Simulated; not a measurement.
## Ge: one change and its effect

System: Ge (4 atoms in the cell).
Method of run A: DFT PBEsol, scalar-relativistic, plane waves, PAW, no spin polarisation.

The structure derives from a Materials Project entry. Text and figures count atoms from 1; the logs count them from 0 in places.

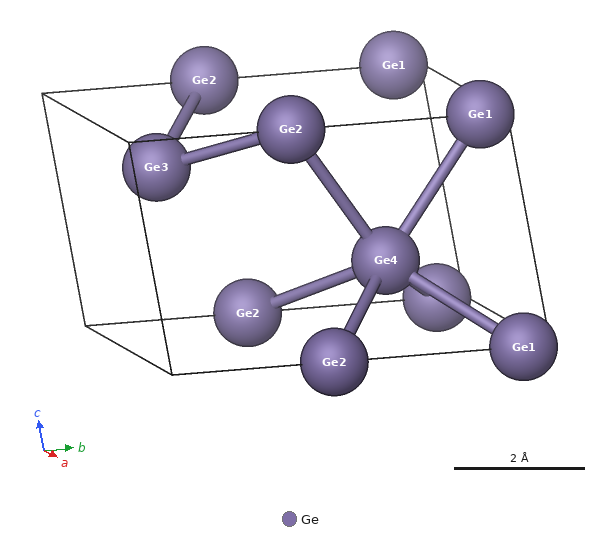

The structure as given in the input (ball-and-stick view of the cell of the calculation, set on other vectors, seen slightly off an axis; atoms are numbered from 1 in the order of the input).

**Input file, run A**
```yaml
crystal:
  lattice:
    - [3.7970528728, 0.0, 0.0]
    - [-1.8985264364, 3.2883442473, 0.0]
    - [0.0, 0.0, 6.2493425316]
  atoms:
    - { symbol: Ge, position: [0.0, 0.0, 0.07115] }
    - { symbol: Ge, position: [0.0, 0.0, 0.57115] }
    - { symbol: Ge, position: [0.254324689, 0.6666666667, 0.82115] }
    - { symbol: Ge, position: [0.6666666667, 0.3333333333, 0.32115] }
basis:
  ecutwfc: 420
kpoints:
  mp_grid: { grid: [12, 12, 8] }
hamiltonian:
  xc: pbesol
scf:
  occupations: { method: gaussian, width: 0.15 }
output:
  forces: true
  stress: true
  eigenvalues: true
```

Launched with:
```bash
dft run input.yaml --threads 2 --pin off --max-ram 5120MiB --backend cpu --events-out ev --progress --plain --runs-dir out
```

Hardware: 2 threads of Intel Xeon (Sapphire Rapids), 32 GiB of memory available, shared host.

**Output, shortened to warnings, some set-up lines, iterations and results (run A)**
```
Basis set: ecut = 420 eV, 1521 PW (Γ), exchange–correlation on 54×54×90 points (8 copies of the dense FFT grid, shifted against one another)
Symmetry: 2 space group operations
k-points: 370 of 1152 (time reversal used)
Initial density: superposition of atomic densities (neutral atoms: chi_scale 0, normalization atom), corrected by the library's trained network
[...]
SCF iter   1: F=—  HF=-17012.936575 eV  |F-HF|=—  |Δ(HF+E_count)|=         —  Δρ=2.44e-3  dr2=4.39e-3  ethr=1.77e-3  ⟨swp⟩=5.3  Hψ=46453  notcnv=0  defer=12
SCF iter   2: F=—  HF=-17012.933659 eV  |F-HF|=—  |Δ(HF+E_count)|=   2.92e-3  Δρ=1.40e-3  dr2=1.69e-3  ethr=7.83e-6  ⟨swp⟩=2.6  Hψ=26003  notcnv=0  defer=12
SCF iter   3: F=—  HF=-17012.933440 eV  |F-HF|=—  |Δ(HF+E_count)|=   2.19e-4  Δρ=5.10e-4  dr2=2.51e-4  ethr=3.02e-6  ⟨swp⟩=2.0  Hψ=13840  notcnv=0  defer=12
SCF iter   4: F=—  HF=-17012.933400 eV  |F-HF|=—  |Δ(HF+E_count)|=   3.94e-5  Δρ=9.02e-5  dr2=5.19e-6  ethr=4.49e-7  ⟨swp⟩=2.0  Hψ=15051  notcnv=0  defer=12
SCF iter   5: F=—  HF=-17012.933399 eV  |F-HF|=—  |Δ(HF+E_count)|=   1.57e-6  Δρ=3.18e-5  dr2=7.44e-7  ethr=9.26e-9  ⟨swp⟩=2.0  Hψ=22538  notcnv=0  defer=12
SCF iter   6: F=—  HF=-17012.933398 eV  |F-HF|=—  |Δ(HF+E_count)|=   6.37e-7  Δρ=1.46e-5  dr2=1.82e-7  ethr=1.33e-9  ⟨swp⟩=2.0  Hψ=22544  notcnv=0  defer=12
SCF iter   7: F=-17012.933398 eV  HF=-17012.933398 eV  |F-HF|=3.11e-9  |Δ(HF+E_count)|=   6.73e-9  Δρ=2.91e-6  dr2=1.23e-8  ethr=1.79e-10  ⟨swp⟩=6.8  Hψ=44497  notcnv=0
SCF 1 converged in 7 iterations: F = -17012.933398 eV  dr2 = 1.23e-8
SCF converged after 7 iterations
Free energy (F): -17012.933398 eV
Harris-Foulkes:  -17012.933398 eV  (|F-HF|=3.11e-9)
Internal energy: -17012.914040 eV  (E = F + TS)
E sigma→0 (E₀):  -17012.923719 eV
Entropy (-TS):   -0.019358 eV (-4.840 meV/atom)
Fermi energy:    10.280420 eV
--- Per-component energies (eV) ---
  E_band       = -494.070958
  E_kinetic    = 444.762248
  E_local      = -8927.496747  (includes V_loc(G=0)·N_el)
  E_nonlocal   = 1672.280626
  E_hartree    = 3906.310242
  E_xc         = -300.901538
  E_vxc        = -259.955914  (∫ρ·V_xc dr)
  E_paw        = -7907.370982  (= ΣΔE_a)
  E_vpaw       = -1236.287213  (= ΣTr[D̂ρ^β])
  E_aug_tail   = 0.001194  (compensation charges beyond the density's cutoff)
  E_ewald      = -5904.170828
  E_core_change = 3.671745  (= ΣΔE_core)
  E_smearing   = -0.019358  (= −TS)
  E_closure    = -0.000000  (closes the sum)
  Σ components = -17012.933398   (vs F -17012.933398, Δ=0.00e0)
--- Forces (eV/Å), atoms counted from 1 ---
  atom   1  Ge    -0.56175685     0.22536880     0.33846965
  atom   2  Ge    -0.56175685     0.22536880    -0.33846965
  atom   3  Ge     1.24548146    -0.39707464     0.00000000
  atom   4  Ge    -0.12196677    -0.05366028     0.00000000
  max |Σ_I F_I| component: 2.67e-6 eV/Å
--- Stress (GPa, compression-positive) ---
        0.713700      -2.042622       0.000000
       -2.042622       0.358689       0.000000
        0.000000       0.000000       2.400966
  P = ⅓ Tr σ = 1.1578 GPa (11.578 kbar)
```

Run B used a changed input.

**The two runs side by side**

| quantity | run A | run B |
| --- | --- | --- |
| outcome | converged | converged |
| free energy per atom (eV) | −4253.2333 | −4253.2695 |
| energy per atom, smearing taken to zero (eV) | −4253.2309 | −4253.2672 |
| gap on the mesh (eV) | 0.00 | 0.00 |
| pressure (GPa) | 1.16 | 0.34 |
| largest force (eV/Å) | 1.307 | 0.525 |
| SCF iterations | 7 | 7 |
| irreducible k-points | 370 | 131 |
| plane waves at Γ | 1521 | 1521 |
| wall time (shared host) | 25 s | 7.4 s |

What was changed in the input?

The change (lines with − go, lines with + come):
```diff
-    - { symbol: Ge, position: [0.254324689, 0.6666666667, 0.82115] }
+    - { symbol: Ge, position: [0.3333333333, 0.6666666667, 0.7971474751] }
```

With the same functional and potentials, run B lies 36.1 meV per atom lower. The pressure goes from 1.16 to 0.34 GPa. The largest force goes from 1.307 to 0.525 eV/Å. The number of SCF iterations is the same. The irreducible k-points go from 370 to 131. On the same kind of shared host run B took about 0.3 times as long.

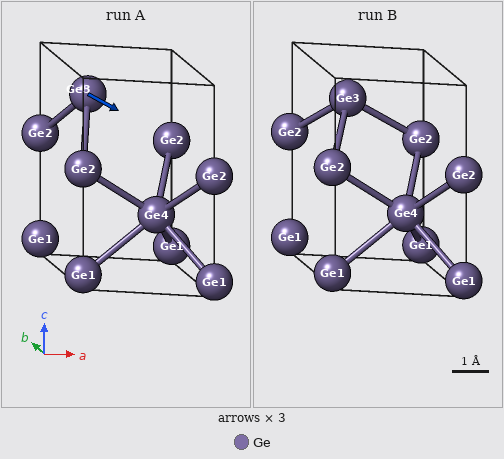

The two input geometries at one scale (ball-and-stick view of the cell of the calculation, seen at an oblique angle). The blue arrows on the first give the shifts of the atoms relative to the cell, magnified 3 times. The largest move is that of Ge3, 0.34 Å. The cell stays as it was. Among the contacts that change: Ge2–Ge3 2.911 → 2.608 Å, Ge1–Ge3 2.490 → 2.782 Å.

**Output, shortened to warnings, some set-up lines, iterations and results (run B)**
```
Basis set: ecut = 420 eV, 1521 PW (Γ), exchange–correlation on 54×54×90 points (8 copies of the dense FFT grid, shifted against one another)
Symmetry: 6 space group operations
k-points: 131 of 1152 (time reversal used)
Initial density: superposition of atomic densities (neutral atoms: chi_scale 0, normalization atom), corrected by the library's trained network
[...]
SCF iter   1: F=—  HF=-17013.081683 eV  |F-HF|=—  |Δ(HF+E_count)|=         —  Δρ=2.65e-3  dr2=7.20e-3  ethr=1.77e-3  ⟨swp⟩=5.4  Hψ=16274  notcnv=0  defer=4
SCF iter   2: F=—  HF=-17013.078384 eV  |F-HF|=—  |Δ(HF+E_count)|=   3.30e-3  Δρ=1.53e-3  dr2=2.83e-3  ethr=1.29e-5  ⟨swp⟩=2.2  Hψ=9206  notcnv=0  defer=4
SCF iter   3: F=—  HF=-17013.077908 eV  |F-HF|=—  |Δ(HF+E_count)|=   4.76e-4  Δρ=5.17e-4  dr2=3.81e-4  ethr=5.05e-6  ⟨swp⟩=2.0  Hψ=4867  notcnv=0  defer=4
SCF iter   4: F=—  HF=-17013.077834 eV  |F-HF|=—  |Δ(HF+E_count)|=   7.43e-5  Δρ=1.30e-4  dr2=1.73e-5  ethr=6.80e-7  ⟨swp⟩=2.0  Hψ=5406  notcnv=0  defer=4
SCF iter   5: F=—  HF=-17013.077832 eV  |F-HF|=—  |Δ(HF+E_count)|=   2.15e-6  Δρ=4.92e-5  dr2=3.66e-6  ethr=3.09e-8  ⟨swp⟩=2.0  Hψ=7760  notcnv=0  defer=4
SCF iter   6: F=—  HF=-17013.077830 eV  |F-HF|=—  |Δ(HF+E_count)|=   1.80e-6  Δρ=2.80e-5  dr2=8.19e-7  ethr=6.53e-9  ⟨swp⟩=2.0  Hψ=7957  notcnv=0  defer=4
SCF iter   7: F=-17013.077830 eV  HF=-17013.077830 eV  |F-HF|=1.35e-7  |Δ(HF+E_count)|=   4.04e-9  Δρ=1.04e-5  dr2=8.60e-8  ethr=1.79e-10  ⟨swp⟩=5.5  Hψ=19074  notcnv=0
SCF 1 converged in 7 iterations: F = -17013.077830 eV  dr2 = 8.60e-8
SCF converged after 7 iterations
Free energy (F): -17013.077830 eV
Harris-Foulkes:  -17013.077830 eV  (|F-HF|=1.35e-7)
Internal energy: -17013.059870 eV  (E = F + TS)
E sigma→0 (E₀):  -17013.068850 eV
Entropy (-TS):   -0.017959 eV (-4.490 meV/atom)
Fermi energy:    10.271218 eV
--- Per-component energies (eV) ---
  E_band       = -493.222807
  E_kinetic    = 444.370604
  E_local      = -8915.490945  (includes V_loc(G=0)·N_el)
  E_nonlocal   = 1672.048070
  E_hartree    = 3900.877198
  E_xc         = -300.756125
  E_vxc        = -259.769494  (∫ρ·V_xc dr)
  E_paw        = -7907.276410  (= ΣΔE_a)
  E_vpaw       = -1236.119306  (= ΣTr[D̂ρ^β])
  E_aug_tail   = 0.001201  (compensation charges beyond the density's cutoff)
  E_ewald      = -5910.505208
  E_core_change = 3.671745  (= ΣΔE_core)
  E_smearing   = -0.017959  (= −TS)
  E_closure    = -0.000000  (closes the sum)
  Σ components = -17013.077830   (vs F -17013.077830, Δ=0.00e0)
--- Forces (eV/Å), atoms counted from 1 ---
  atom   1  Ge     0.00000000     0.00000000    -0.09483317
  atom   2  Ge     0.00000000    -0.00000000    -0.16818556
  atom   3  Ge     0.00000000    -0.00000000     0.52515784
  atom   4  Ge    -0.00000000     0.00000000    -0.26214083
  max |Σ_I F_I| component: 1.72e-6 eV/Å
--- Stress (GPa, compression-positive) ---
        0.391349      -0.000000      -0.000000
       -0.000000       0.391349      -0.000000
       -0.000000      -0.000000       0.230252
  P = ⅓ Tr σ = 0.3377 GPa (3.377 kbar)
```
